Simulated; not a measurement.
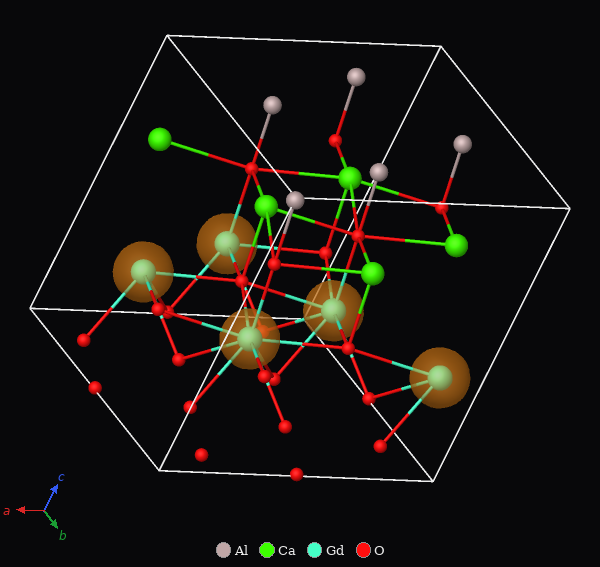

Figure 1: CaGdAlO$_{4}$. Isosurfaces of the magnetisation density (up minus down) at +0.5 (orange) and −0.5 e/Å³ (purple), seen at an oblique angle. Sticks mark near contacts.

Space group I4mm; a structure from a database of computed crystals, not necessarily the ambient phase; spin-polarised.

These are results of an electronic-structure code, DFT r2SCAN, scalar-relativistic, plane waves, PAW, not measurements.

The density is the valence pseudo-density of a PAW calculation; it isn't the true density close to the nuclei.

```
CELL_PARAMETERS angstrom
3.65373 -7.30745 0.00000
-7.30745 -3.65373 0.00000
1.82686 5.48059 -5.95784
ATOMIC_POSITIONS crystal
Al 0.99339 0.99339 0.98678
Al 0.19339 0.59339 0.98678
Al 0.59339 0.79339 0.98678
Al 0.79339 0.39339 0.98678
Al 0.39339 0.19339 0.98678
Ca 0.95707 0.15707 0.71415
Ca 0.15707 0.75707 0.71415
Ca 0.55707 0.95707 0.71415
Ca 0.75707 0.55707 0.71415
Ca 0.35707 0.35707 0.71415
Gd 0.24189 0.44189 0.28378
Gd 0.44189 0.04189 0.28378
Gd 0.84189 0.24189 0.28378
Gd 0.04189 0.84189 0.28378
Gd 0.64189 0.64189 0.28378
O 0.76752 0.96752 0.33505
O 0.96752 0.56752 0.33505
O 0.36752 0.76752 0.33505
O 0.56752 0.36752 0.33505
O 0.16752 0.16752 0.33505
O 0.83185 0.83185 0.66370
O 0.03185 0.43185 0.66370
O 0.43185 0.63185 0.66370
O 0.63185 0.23185 0.66370
O 0.23185 0.03185 0.66370
O 0.20414 0.10414 0.00828
O 0.40414 0.70414 0.00828
O 0.80414 0.90414 0.00828
O 0.00414 0.50414 0.00828
O 0.60414 0.30414 0.00828
O 0.90414 0.20414 0.00828
O 0.10414 0.80414 0.00828
O 0.50414 0.00414 0.00828
O 0.70414 0.60414 0.00828
O 0.30414 0.40414 0.00828
```

Q: Describe the spin distribution.

A: The spin density sits on Gd: +6.9 μB (×5) in one cell of 35 atoms: parallel moments (a ferromagnetic arrangement) in this solution. The cell of the calculation (35 atoms) carries 35.0 μB of net spin moment. Only one sign reaches the isovalue.

The r2SCAN single point behind this (35 atoms in its input) took 4.5 min on 8 threads of Arm Neoverse V1, with a peak memory of 5.6 GiB. Command: `dft run input.yaml --threads 8 --pin off --max-ram 14336MiB --backend cpu --events-out ev --progress --plain --runs-dir out`. The host was shared with other jobs. The program was a development build.
